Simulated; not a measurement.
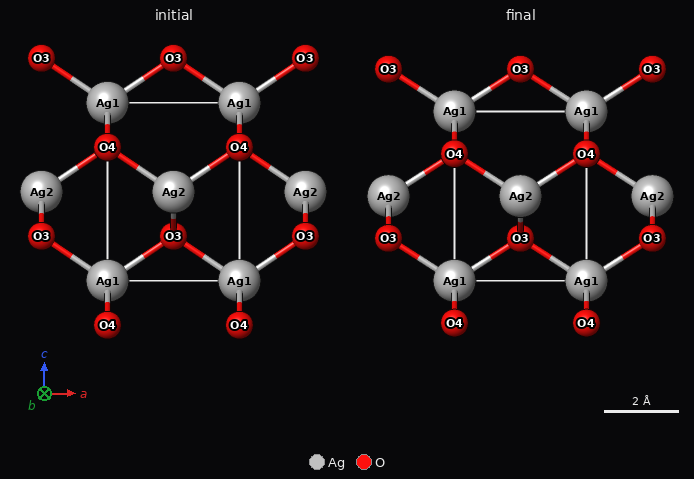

The structure of solid AgO (set up in I-4m2) before (left) and after (right) a relaxation, at one scale.

The picture is a ball-and-stick view of the cell of the calculation, seen along the b axis.

Case: biaxial strain in the a-b plane of +3.0 %; c and atoms relaxed.

Computed with DFT PBEsol, scalar-relativistic, plane waves, PAW.

Input file:
```yaml
crystal:
  lattice:
    - [2.5489079854, 2.5489079854, 0.0]
    - [-2.5489079854, 2.5489079854, 0.0]
    - [0.0, 0.0, 4.8602478478]
  atoms:
    - { symbol: Ag, position: [0.0, 0.0, 0.0] }
    - { symbol: Ag, position: [0.5, 0.5, 0.5] }
    - { symbol: O, position: [0.5, 0.0, 0.25] }
    - { symbol: O, position: [0.0, 0.5, 0.75] }
basis:
  ecutwfc: 420
kpoints:
  mp_grid: { grid: [12, 12, 8] }
hamiltonian:
  xc: pbesol
scf:
  occupations: { method: gaussian, width: 0.1 }
output:
  forces: true
  stress: true
  eigenvalues: true
relax:
  adjacent_minimum: "off"
  f_tol: 0.008
  max_steps: 40
  cell: { stress_tol: 0.015, fix: [a, b, gamma] }
```

Describe what moved and what it gained.

The run was cut off at its time limit before it had confirmed the relaxation, so the last structure need not be the relaxed one. After 3 geometry steps the energy has fallen by 12.2 meV per atom. All forces vanish by symmetry, so only the cell relaxes. Pressure: −4.12 GPa at the start and 0.54 GPa at the end. No atom moves by more than 0.005 Å relative to the cell. The volume changes by −4.9 %, with a = b unchanged at 3.605 Å, c 4.860 → 4.623 Å (−4.9 %). Some distances before and after: Ag1–O3 2.174 → 2.141 Å. Among the angles between lasting bonds that change: Ag1–O3–Ag1 112.0° → 114.7°, O3–Ag1–O3 112.0° → 114.7°. The space group stays I-4m2 (No. 119).

The PBEsol cell relaxation behind this (4 atoms in its input) was stopped at its time limit after 2.1 min of wall time on one thread (processor not recorded). The program was a development build.
